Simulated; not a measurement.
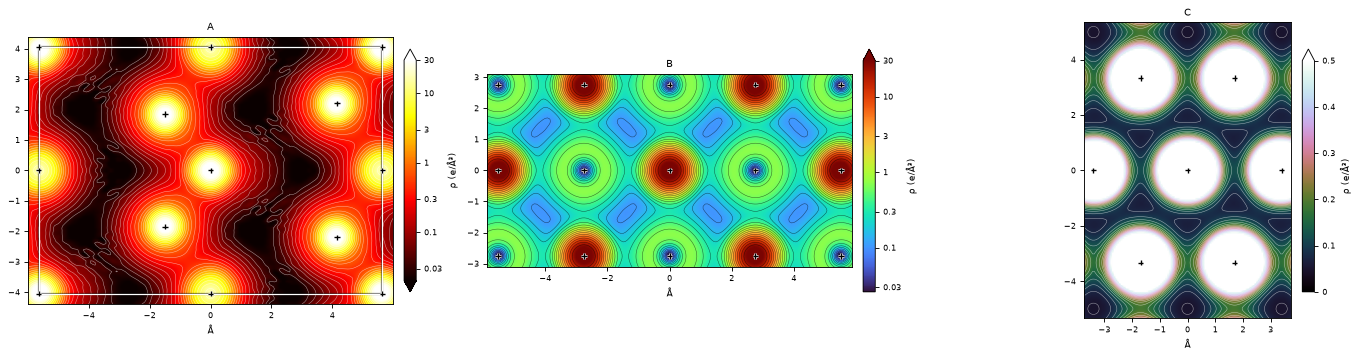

The valence charge density (pseudo) of 3 systems, each on a plane through atoms (crosses mark nuclei in the plane).

All numbers below come from DFT PBE, scalar-relativistic, plane waves, PAW.

System 1: LuP, the (001) plane of the conventional cell. Space group Fm-3m; a cell that goes back to a database of computed crystals (as listed there, or changed since), not necessarily the ambient phase.

System 2: CoCu2SnSe4, the (110) plane of the conventional cell. Space group I-42m; a generated structure, not necessarily the stable one; spin-polarised.

```cif
data_structure
_symmetry_space_group_name_H-M 'P 1'
_symmetry_Int_Tables_number 1
_cell_length_a 5.7234
_cell_length_b 5.7234
_cell_length_c 11.2983
_cell_angle_alpha 90.000
_cell_angle_beta 90.000
_cell_angle_gamma 90.000
_cell_volume 370.10
loop_
_atom_site_label
_atom_site_type_symbol
_atom_site_fract_x
_atom_site_fract_y
_atom_site_fract_z
_atom_site_occupancy
Co1 Co 0.00000 0.00000 0.00000 1
Co2 Co 0.50000 0.50000 0.50000 1
Cu1 Cu 0.00000 0.50000 0.25000 1
Cu2 Cu 0.50000 0.00000 0.75000 1
Cu3 Cu 0.50000 0.00000 0.25000 1
Cu4 Cu 0.00000 0.50000 0.75000 1
Sn1 Sn 0.00000 0.00000 0.50000 1
Sn2 Sn 0.50000 0.50000 0.00000 1
Se1 Se 0.22802 0.22802 0.13278 1
Se2 Se 0.72802 0.72802 0.63278 1
Se3 Se 0.72802 0.27198 0.36722 1
Se4 Se 0.22802 0.77198 0.86722 1
Se5 Se 0.27198 0.27198 0.63278 1
Se6 Se 0.77198 0.77198 0.13278 1
Se7 Se 0.27198 0.72802 0.36722 1
Se8 Se 0.77198 0.22802 0.86722 1
```

System 3: TlBi2, the (110) plane of the conventional cell. Space group P6/mmm; a cell that goes back to a database of computed crystals (as listed there, or changed since), not necessarily the ambient phase; computed without spin polarisation.

```yaml
crystal:
  lattice:
    - [5.76528, 0.00000, 0.00000]
    - [-2.88264, 4.99288, 0.00000]
    - [0.00000, 0.00000, 3.39547]
  atoms:
    - { symbol: Tl, position: [0.00000, 0.00000, 0.00000] }
    - { symbol: Bi, position: [0.66667, 0.33333, 0.50000] }
    - { symbol: Bi, position: [0.33333, 0.66667, 0.50000] }
```

Q: Which map belongs to which system?

A: Panel A is system 2, CoCu2SnSe4: the plane holds Co, Sn and Se. Co–Se (2.38 Å): the density is about 0.53 e/Å³ at the midpoint. Panel B is system 1, LuP: the plane holds Lu and P. Lu–P (2.76 Å): the density is about 0.29 e/Å³ at the midpoint. Panel C is system 3, TlBi2: the plane holds Tl and Bi. Tl–Tl (3.40 Å): the density is about 0.12 e/Å³ at the midpoint.

Cost: 3 timed runs behind this (PBE cell relaxation; inputs of 2 to 8 atoms) took 13 s to 32 min of wall time each, on 1 to 4 threads of Arm Neoverse V2 or Intel Xeon at 2.5 GHz (Skylake/Cascade Lake). Launch command of the longest: `dft run input.yaml --threads 4 --pin off --max-ram 10240MiB --backend cpu --events-out ev --progress --plain --runs-dir out`. The hosts were shared with other jobs. The program was a development build.
